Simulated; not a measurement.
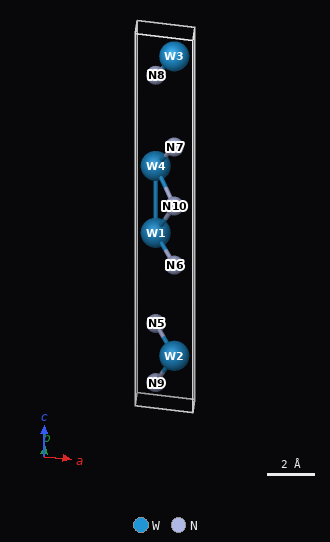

The structure as given in the input (ball-and-stick view of the cell of the calculation, set on other vectors, seen at an oblique angle; atoms are numbered from 1 in the order of the input). An atom can appear more than once, as a periodic image.

**What a change does: single-point calculation on W$_{2}$N$_{3}$**

System: W$_{2}$N$_{3}$ (P3m1, 10 atoms in the cell).
Method of run 1: DFT PBEsol, scalar-relativistic, plane waves, PAW, no spin polarisation.

The structure derives from a Materials Project entry. Text and figures count atoms from 1; the logs count them from 0 in places.

## The input, run 1
```yaml
crystal:
  lattice:
    - [-2.8846614871, 0.0, 0.0]
    - [-1.4423307436, -2.4981901292, 0.0]
    - [0.0, 0.0, 16.1443952211]
  atoms:
    - { symbol: W, position: [0.6666666667, 0.6666666667, 0.4473239733] }
    - { symbol: W, position: [0.3333333333, 0.3333333333, 0.1348195982] }
    - { symbol: W, position: [0.3333333333, 0.3333333333, 0.9395813482] }
    - { symbol: W, position: [0.6666666667, 0.6666666667, 0.6270769731] }
    - { symbol: "N", position: [0.6666666667, 0.6666666667, 0.2036286895] }
    - { symbol: "N", position: [0.3333333333, 0.3333333333, 0.378514882] }
    - { symbol: "N", position: [0.3333333333, 0.3333333333, 0.6958860644] }
    - { symbol: "N", position: [0.6666666667, 0.6666666667, 0.8707722569] }
    - { symbol: "N", position: [0.6666666667, 0.6666666667, 0.0449430983] }
    - { symbol: "N", position: [0.3333333333, 0.3333333333, 0.5372004732] }
basis:
  ecutwfc: 420
kpoints:
  mp_grid: { grid: [15, 15, 3] }
hamiltonian:
  xc: pbesol
scf:
  occupations: { method: gaussian, width: 0.15 }
output:
  forces: true
  stress: true
  eigenvalues: true
```

Command:
```bash
dft run input.yaml --threads 2 --pin off --max-ram 5120MiB --backend cpu --events-out ev --progress --plain --runs-dir out
```

Hardware: 2 threads of Intel Xeon (Sapphire Rapids), 192 GiB of memory available, shared host.

## Output, shortened to warnings, some set-up lines, iterations and results (run 1)
```
Basis set: ecut = 420 eV, 2261 PW (Γ), exchange–correlation on 40×40×216 points (8 copies of the dense FFT grid, shifted against one another)
Symmetry: 6 space group operations
k-points: 73 of 675 (time reversal used)
Initial density: superposition of atomic densities (neutral atoms: chi_scale 0, normalization atom), corrected by the library's trained network
[...]
SCF iter   1: F=—  HF=-43299.302960 eV  |F-HF|=—  |Δ(HF+E_count)|=         —  Δρ=1.84e-2  dr2=1.42e0  ethr=1.77e-3  ⟨swp⟩=7.2  Hψ=16755  notcnv=0
SCF iter   2: F=—  HF=-43299.271873 eV  |F-HF|=—  |Δ(HF+E_count)|=   3.11e-2  Δρ=1.59e-2  dr2=3.79e-1  ethr=1.65e-3  ⟨swp⟩=2.0  Hψ=6566  notcnv=0  defer=108
SCF iter   3: F=—  HF=-43299.210552 eV  |F-HF|=—  |Δ(HF+E_count)|=   6.13e-2  Δρ=5.10e-3  dr2=3.77e-2  ethr=4.41e-4  ⟨swp⟩=2.0  Hψ=6329  notcnv=0  defer=108
SCF iter   4: F=—  HF=-43299.203773 eV  |F-HF|=—  |Δ(HF+E_count)|=   6.78e-3  Δρ=7.32e-4  dr2=6.55e-4  ethr=4.39e-5  ⟨swp⟩=2.0  Hψ=5711  notcnv=0  defer=76
SCF iter   5: F=—  HF=-43299.203741 eV  |F-HF|=—  |Δ(HF+E_count)|=   3.17e-5  Δρ=2.48e-4  dr2=7.35e-5  ethr=7.61e-7  ⟨swp⟩=2.0  Hψ=5754  notcnv=0  defer=76
SCF iter   6: F=—  HF=-43299.203764 eV  |F-HF|=—  |Δ(HF+E_count)|=   2.24e-5  Δρ=9.31e-5  dr2=1.27e-5  ethr=8.54e-8  ⟨swp⟩=2.0  Hψ=5705  notcnv=0  defer=76
SCF iter   7: F=—  HF=-43299.203763 eV  |F-HF|=—  |Δ(HF+E_count)|=   9.52e-7  Δρ=2.73e-5  dr2=1.04e-6  ethr=1.48e-8  ⟨swp⟩=2.0  Hψ=5733  notcnv=0  defer=76
SCF iter   8: F=-43299.203763 eV  HF=-43299.203763 eV  |F-HF|=3.35e-8  |Δ(HF+E_count)|=   2.41e-8  Δρ=7.05e-6  dr2=6.76e-8  ethr=1.16e-10  ⟨swp⟩=15.2  Hψ=19607  notcnv=0
SCF 1 converged in 8 iterations: F = -43299.203763 eV  dr2 = 6.76e-8
SCF converged after 8 iterations
Free energy (F): -43299.203763 eV
Harris-Foulkes:  -43299.203763 eV  (|F-HF|=3.35e-8)
Internal energy: -43299.158894 eV  (E = F + TS)
E sigma→0 (E₀):  -43299.181328 eV
Entropy (-TS):   -0.044869 eV (-4.487 meV/atom)
Fermi energy:    14.710861 eV
--- Per-component energies (eV) ---
  E_band       = -626.620139
  E_kinetic    = 2576.260300
  E_local      = -6395.123698  (includes V_loc(G=0)·N_el)
  E_nonlocal   = 283.194101
  E_hartree    = 2467.641311
  E_xc         = -1415.585273
  E_vxc        = -1407.058843  (∫ρ·V_xc dr)
  E_paw        = -34475.274791  (= ΣΔE_a)
  E_vpaw       = -619.166409  (= ΣTr[D̂ρ^β])
  E_aug_tail   = 0.000228  (compensation charges beyond the density's cutoff)
  E_ewald      = -6341.326833
  E_core_change = 1.055762  (= ΣΔE_core)
  E_smearing   = -0.044869  (= −TS)
  E_closure    = 0.000000  (closes the sum)
  Σ components = -43299.203763   (vs F -43299.203763, Δ=0.00e0)
--- Forces (eV/Å), atoms counted from 1 ---
  atom   1  W     -0.00000000    -0.00000000    -0.01782288
  atom   2  W      0.00000000     0.00000000    -1.30328822
  atom   3  W     -0.00000000     0.00000000     2.03708073
  atom   4  W     -0.00000000     0.00000000    -0.01162269
  atom   5  N      0.00000000     0.00000000    -0.39024979
  atom   6  N      0.00000000    -0.00000000     0.00355513
  atom   7  N      0.00000000     0.00000000     0.01454938
  atom   8  N      0.00000000     0.00000000     0.75849001
  atom   9  N      0.00000000     0.00000000    -1.09708056
  atom  10  N     -0.00000000    -0.00000000     0.00631770
  max |Σ_I F_I| component: 7.12e-5 eV/Å
--- Stress (GPa, compression-positive) ---
       -0.848760       0.000000       0.000000
        0.000000      -0.848760      -0.000000
        0.000000      -0.000000     -11.666981
  P = ⅓ Tr σ = -4.4548 GPa (-44.548 kbar)
```

For run 2 the input was changed thus:
```diff
+  hubbard: { sites: [{ species: W, l: d, u_eff: 6.0 }], double_counting: amf }
```

What does this change do to the results?

The total energies belong to different models, so their difference says nothing on which is more stable or more accurate. The pressure goes from −4.45 to −3.59 GPa. The largest force goes from 2.037 to 2.431 eV/Å. The SCF takes 12 iterations against 8. On the same kind of shared host run 2 took about 1.9 times as long. The two runs start from different initial densities, which also moves the count.

## Output, shortened to warnings, some set-up lines, iterations and results (run 2)
```
Basis set: ecut = 420 eV, 2261 PW (Γ), exchange–correlation on 40×40×216 points (8 copies of the dense FFT grid, shifted against one another)
Symmetry: 6 space group operations
k-points: 73 of 675 (time reversal used)
Initial density: superposition of atomic densities (chi_scale 0.1, normalization cell, long waves of neutral atoms under a Hubbard term (reshape's long-wave potential 0.42 eV rms, cloud 2.33 Å wide))
[...]
SCF iter   1: F=—  HF=-43302.952824 eV  |F-HF|=—  |Δ(HF+E_count)|=         —  Δρ=1.10e-1  dr2=1.96e1  ethr=3.10e-3  ⟨swp⟩=7.0  Hψ=15907  notcnv=0
SCF iter   2: F=—  HF=-43301.177271 eV  |F-HF|=—  |Δ(HF+E_count)|=    1.78e0  Δρ=7.58e-2  dr2=7.23e0  ethr=3.10e-3  ⟨swp⟩=4.7  Hψ=10640  notcnv=0  defer=136
SCF iter   3: F=—  HF=-43300.142400 eV  |F-HF|=—  |Δ(HF+E_count)|=    1.03e0  Δρ=3.05e-2  dr2=1.29e0  ethr=3.10e-3  ⟨swp⟩=3.6  Hψ=7910  notcnv=0  defer=91
SCF iter   4: F=—  HF=-43299.969500 eV  |F-HF|=—  |Δ(HF+E_count)|=   1.73e-1  Δρ=7.26e-3  dr2=3.80e-2  ethr=1.50e-3  ⟨swp⟩=2.0  Hψ=6773  notcnv=0  defer=128
SCF iter   5: F=—  HF=-43299.977435 eV  |F-HF|=—  |Δ(HF+E_count)|=   7.94e-3  Δρ=3.74e-3  dr2=1.84e-2  ethr=4.42e-5  ⟨swp⟩=2.1  Hψ=5853  notcnv=0  defer=128
SCF iter   6: F=—  HF=-43299.976659 eV  |F-HF|=—  |Δ(HF+E_count)|=   7.76e-4  Δρ=1.63e-3  dr2=2.82e-3  ethr=2.14e-5  ⟨swp⟩=2.0  Hψ=5679  notcnv=0  defer=128
SCF iter   7: F=—  HF=-43299.976716 eV  |F-HF|=—  |Δ(HF+E_count)|=   5.64e-5  Δρ=5.67e-4  dr2=3.20e-4  ethr=3.28e-6  ⟨swp⟩=2.0  Hψ=5830  notcnv=0  defer=128
SCF iter   8: F=—  HF=-43299.976755 eV  |F-HF|=—  |Δ(HF+E_count)|=   3.95e-5  Δρ=2.41e-4  dr2=6.20e-5  ethr=3.72e-7  ⟨swp⟩=2.0  Hψ=6273  notcnv=0  defer=128
SCF iter   9: F=—  HF=-43299.976747 eV  |F-HF|=—  |Δ(HF+E_count)|=   8.54e-6  Δρ=7.80e-5  dr2=5.05e-6  ethr=7.21e-8  ⟨swp⟩=2.0  Hψ=5668  notcnv=0  defer=128
SCF iter  10: F=—  HF=-43299.976747 eV  |F-HF|=—  |Δ(HF+E_count)|=   1.90e-8  Δρ=3.08e-5  dr2=1.12e-6  ethr=5.88e-9  ⟨swp⟩=2.2  Hψ=6425  notcnv=0  defer=128
SCF iter  11: F=—  HF=-43299.976747 eV  |F-HF|=—  |Δ(HF+E_count)|=   2.99e-8  Δρ=1.32e-5  dr2=1.56e-7  ethr=1.31e-9  ⟨swp⟩=2.0  Hψ=4974  notcnv=0  defer=128
SCF iter  12: F=-43299.976747 eV  HF=-43299.976747 eV  |F-HF|=4.90e-8  |Δ(HF+E_count)|=   4.30e-9  Δρ=6.02e-6  dr2=6.03e-8  ethr=1.16e-10  ⟨swp⟩=15.0  Hψ=18259  notcnv=0
SCF 1 converged in 12 iterations: F = -43299.976747 eV  dr2 = 6.03e-8
SCF converged after 12 iterations
Free energy (F): -43299.976747 eV
Harris-Foulkes:  -43299.976747 eV  (|F-HF|=4.90e-8)
Internal energy: -43299.944269 eV  (E = F + TS)
E sigma→0 (E₀):  -43299.960508 eV
Entropy (-TS):   -0.032478 eV (-3.248 meV/atom)
Fermi energy:    14.633241 eV
--- Per-component energies (eV) ---
  E_band       = -627.302531
  E_kinetic    = 2577.105608
  E_local      = -6396.693866  (includes V_loc(G=0)·N_el)
  E_nonlocal   = 283.251820
  E_hartree    = 2468.861914
  E_xc         = -1415.762410
  E_vxc        = -1407.272098  (∫ρ·V_xc dr)
  E_hubbard    = -1.061419  (on-site DFT+U / exact-exchange correction)
  E_vhub       = -2.122840  (the Hubbard potential's part of the band-sum identity)
  E_paw        = -34475.375071  (= ΣΔE_a)
  E_vpaw       = -619.289797  (= ΣTr[D̂ρ^β])
  E_aug_tail   = 0.000227  (compensation charges beyond the density's cutoff)
  E_ewald      = -6341.326833
  E_core_change = 1.055762  (= ΣΔE_core)
  E_smearing   = -0.032478  (= −TS)
  E_closure    = 0.000000  (closes the sum)
  Σ components = -43299.976747   (vs F -43299.976747, Δ=0.00e0)
DFT+U double counting: amf (around mean field; hamiltonian.hubbard.double_counting)
--- Forces (eV/Å), atoms counted from 1 ---
  atom   1  W     -0.00000000    -0.00000000     0.15641499
  atom   2  W      0.00000000     0.00000000    -1.39239500
  atom   3  W     -0.00000000     0.00000000     2.43084370
  atom   4  W     -0.00000000    -0.00000000    -0.18587885
  atom   5  N     -0.00000000    -0.00000000    -0.30339911
  atom   6  N      0.00000000    -0.00000000    -0.12336750
  atom   7  N     -0.00000000     0.00000000     0.14296162
  atom   8  N      0.00000000     0.00000000     0.51569461
  atom   9  N      0.00000000     0.00000000    -1.24649337
  atom  10  N     -0.00000000    -0.00000000     0.00551661
  max |Σ_I F_I| component: 1.02e-4 eV/Å
--- Stress (GPa, compression-positive) ---
        0.222950       0.000000       0.000000
        0.000000       0.222950      -0.000000
        0.000000      -0.000000     -11.215798
  P = ⅓ Tr σ = -3.5900 GPa (-35.900 kbar)
Occupation matrices written to [file]
```

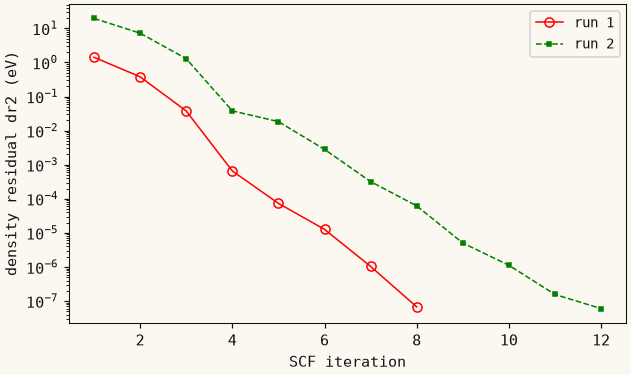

Convergence of the two runs: density residual dr2 against the SCF iteration. Run 1 takes 8 iterations in all, and run 2 takes 12.

## The two runs side by side

```tsv
quantity	run 1	run 2
outcome	converged	converged
free energy per atom (eV)	−4329.9204	−4329.9977
energy per atom, smearing taken to zero (eV)	−4329.9181	−4329.9961
gap on the mesh (eV)	0.00	0.00
pressure (GPa)	−4.45	−3.59
largest force (eV/Å)	2.037	2.431
SCF iterations	8	12
irreducible k-points	73	73
plane waves at Γ	2261	2261
wall time (shared host)	21 s	39 s
```

For both runs: Spin–orbit coupling is left out, which matters for W.
